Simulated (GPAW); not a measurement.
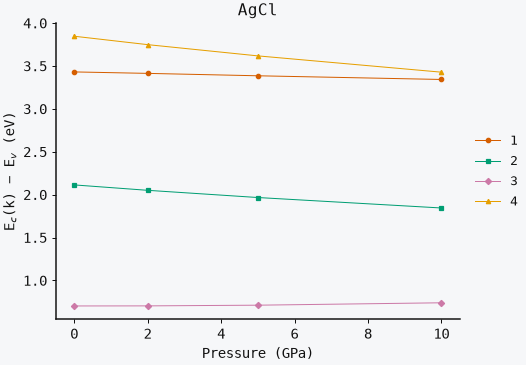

Lowest conduction level at each named k point, counted from the valence-band top at L. The curves are numbered.

System: rocksalt AgCl, space group Fm-3m, 2 atoms in the primitive cell. Cell and atoms are relaxed at each pressure; at 0 GPa, cubic a = 5.451 Å. GPAW 26.7.0; PBEsol, PAW data sets generated in the run's folder for this functional, no spin polarisation, no spin-orbit coupling, 8×8×8 k mesh, 600 eV cutoff, Fermi-Dirac smearing of 0.05 eV.

Which curve belongs to which k point: K, L, X and Γ?

1 is K; 2 is X; 3 is Γ; 4 is L. Γ rises by 0.04 eV, X falls by 0.27 eV, K falls by 0.09 eV and L falls by 0.42 eV.

Which of these conduction levels is lowest, and does that change?

The lowest is the one at Γ, over the whole range, so among these points the gap stays indirect.

Later steps reuse the first step's grids. LDA, GGA and most meta-GGA functionals understate gaps.

Time and hardware: 4 timed runs behind this (PBEsol cell relaxation; inputs of 2 atoms) took 65 s to 1.8 min of wall time each, on one thread of AMD EPYC 7R43 (Zen 3). The hosts were shared with other jobs, which can slow a run.
